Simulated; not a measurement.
## AlN: 5 runs along one coordinate

System: AlN (P2₁/m, 4 atoms in the cell).
Method: DFT PBEsol, scalar-relativistic, plane waves, PAW, no spin polarisation.

The 5 runs differ only in the geometry, by a strain of the cell at fixed fractional positions. Against run 3, the strain is εxx = −0.01 η, εxy = η and εyy = −0.01 η. The structure derives from a Materials Project entry.

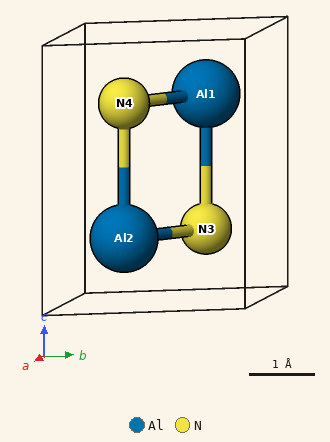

Figure 1. The structure of run 3 (ball-and-stick view of the cell of the calculation, seen slightly off an axis; atoms are numbered from 1 in the order of the input).

### Input of run 3
```yaml
crystal:
  lattice:
    - [3.3121157418, 0.0309682822, 0.0]
    - [-1.6292385518, 2.8528922316, 0.0]
    - [0.0, 0.0, 4.187563]
  atoms:
    - { symbol: Al, position: [0.3333333333, 0.6666666667, 0.75] }
    - { symbol: Al, position: [0.6666666667, 0.3333333333, 0.25] }
    - { symbol: "N", position: [0.3333333333, 0.6666666667, 0.25] }
    - { symbol: "N", position: [0.6666666667, 0.3333333333, 0.75] }
basis:
  ecutwfc: 420
kpoints:
  mp_grid: { grid: [12, 12, 6] }
hamiltonian:
  xc: pbesol
scf:
  occupations: { method: gaussian, width: 0.05 }
output:
  forces: true
  stress: true
  eigenvalues: true
```

Command:
```bash
dft run input.yaml --threads 1 --pin off --max-ram 2560MiB --backend cpu --events-out ev --progress --plain --runs-dir out
```

Lattice vectors (Å) and fractional positions of run 3:
```
   3.312116    0.030968    0.000000
  -1.629239    2.852892    0.000000
   0.000000    0.000000    4.187563
Al  0.333333  0.666667  0.750000
Al  0.666667  0.333333  0.250000
N   0.333333  0.666667  0.250000
N   0.666667  0.333333  0.750000
```

Run 2 differs from it as follows:
```diff
-    - [3.3121157418, 0.0309682822, 0.0]
-    - [-1.6292385518, 2.8528922316, 0.0]
+    - [3.3121157418, -0.1242043403, 0.0]
+    - [-1.7636219849, 2.9304785428, 0.0]
```

### Results, with one run withheld

```tsv
run	strain parameter η (%)	free energy per atom, from the lowest run given (meV)	pressure (GPa)	gap on the mesh (eV)
1	−8.4357	113.85	0.64	2.87
2	−4.6854	?	?	?
3	0.0000	0.00	−3.39	3.17
4	1.8752	14.17	−2.89	3.15
5	3.7503	42.76	−1.88	3.12
```

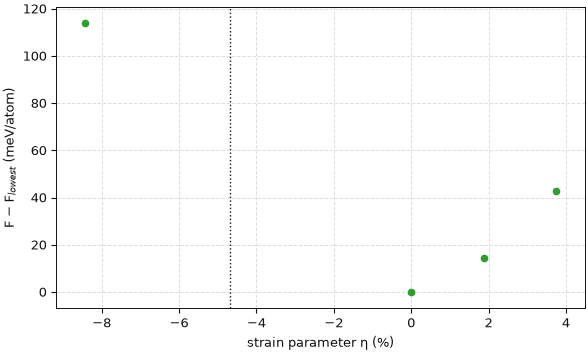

Figure 2. Free energy per atom of the runs given; the dotted line marks run 2.

Fit the runs given and predict run 2.

A quadratic polynomial in the coordinate, fitted to the 4 runs given, misses them by at most 0.02 meV per atom. With x = η + 0.7026, it reads F = −1.6291 + 0.86818 x + 2.0433 x² (meV per atom). At run 2 it gives 27.33 meV per atom, and the run itself gives 26.68. The fit has its minimum at η = −0.9150 %. The gap on the mesh lies between 2.87 eV (run 1) and 3.17 eV (run 3); run 2 has 3.14 eV. These are gaps of this functional on this mesh, which can miss the band edges; they aren't the measured gap.

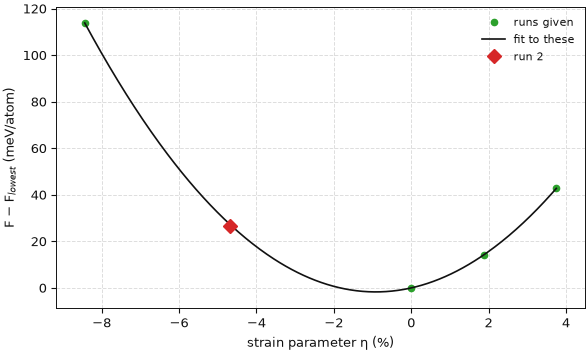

Figure 3. The fit and the withheld run.

### Output, shortened to warnings, some set-up lines, iterations and results (run 2)
```
Basis set: ecut = 420 eV, 765 PW (Γ), exchange–correlation on 48×48×60 points (8 copies of the dense FFT grid, shifted against one another)
Symmetry: 4 space group operations
k-points: 296 of 864
Initial density: superposition of atomic densities (neutral atoms: chi_scale 0, normalization atom), corrected by the library's trained network
[...]
SCF iter   1: F=—  HF=-1811.438207 eV  |F-HF|=—  |Δ(HF+E_count)|=         —  Δρ=8.14e-3  dr2=2.68e-2  ethr=1.77e-3  ⟨swp⟩=5.7  Hψ=23118  notcnv=0
SCF iter   2: F=—  HF=-1811.431443 eV  |F-HF|=—  |Δ(HF+E_count)|=   6.76e-3  Δρ=3.29e-3  dr2=3.27e-3  ethr=1.68e-4  ⟨swp⟩=2.6  Hψ=9072  notcnv=0
SCF iter   3: F=—  HF=-1811.430457 eV  |F-HF|=—  |Δ(HF+E_count)|=   9.86e-4  Δρ=5.82e-4  dr2=4.81e-5  ethr=2.05e-5  ⟨swp⟩=2.1  Hψ=5436  notcnv=0
SCF iter   4: F=—  HF=-1811.430323 eV  |F-HF|=—  |Δ(HF+E_count)|=   1.34e-4  Δρ=5.10e-5  dr2=3.94e-7  ethr=3.01e-7  ⟨swp⟩=2.5  Hψ=6016  notcnv=0
SCF iter   5: F=-1811.430324 eV  HF=-1811.430324 eV  |F-HF|=1.02e-9  |Δ(HF+E_count)|=   2.16e-7  Δρ=5.03e-6  dr2=4.46e-9  ethr=2.46e-9  ⟨swp⟩=1.2  Hψ=3755  notcnv=0
SCF iter   6: F=-1811.430324 eV  HF=-1811.430324 eV  |F-HF|=3.21e-11  |Δ(HF+E_count)|=  6.39e-10  Δρ=8.82e-7  dr2=1.61e-10  ethr=2.79e-11  ⟨swp⟩=1.3  Hψ=11122  notcnv=0
SCF 1 converged in 6 iterations: F = -1811.430324 eV  dr2 = 1.61e-10
SCF converged after 6 iterations
Free energy (F): -1811.430324 eV
Harris-Foulkes:  -1811.430324 eV  (|F-HF|=3.21e-11)
Internal energy: -1811.430324 eV  (E = F + TS)
E sigma→0 (E₀):  -1811.430324 eV
Fermi energy:    10.479947 eV
--- Per-component energies (eV) ---
  E_band       = 39.032605
  E_kinetic    = 319.516551
  E_local      = -432.463980  (includes V_loc(G=0)·N_el)
  E_nonlocal   = 109.976595
  E_hartree    = 152.113937
  E_xc         = -202.194823
  E_vxc        = -216.100141  (∫ρ·V_xc dr)
  E_paw        = -1154.981016  (= ΣΔE_a)
  E_vpaw       = -46.124459  (= ΣTr[D̂ρ^β])
  E_aug_tail   = 0.000188  (compensation charges beyond the density's cutoff)
  E_ewald      = -603.492251
  E_core_change = 0.094476  (= ΣΔE_core)
  E_smearing   = -0.000000  (= −TS)
  E_closure    = -0.000000  (closes the sum)
  Σ components = -1811.430324   (vs F -1811.430324, Δ=0.00e0)
--- Forces (eV/Å), atoms counted from 1 ---
  atom   1  Al     0.81316469     0.12279846     0.00000000
  atom   2  Al    -0.81316469    -0.12279846    -0.00000000
  atom   3  N      1.00241598     0.12431584     0.00000000
  atom   4  N     -1.00241598    -0.12431584    -0.00000000
  max |Σ_I F_I| component: 1.39e-17 eV/Å
--- Stress (GPa, compression-positive) ---
       -1.071584      12.339652       0.000000
       12.339634      -1.944939      -0.000000
        0.000000      -0.000000      -4.324218
  P = ⅓ Tr σ = -2.4469 GPa (-24.469 kbar)
```

Cost: 5 timed runs behind this (PBEsol single point; inputs of 4 atoms) took 6.5 to 8.8 s of wall time each (median 6.6 s), on one thread of Arm Neoverse V2. The hosts were shared, and the program was a development build.
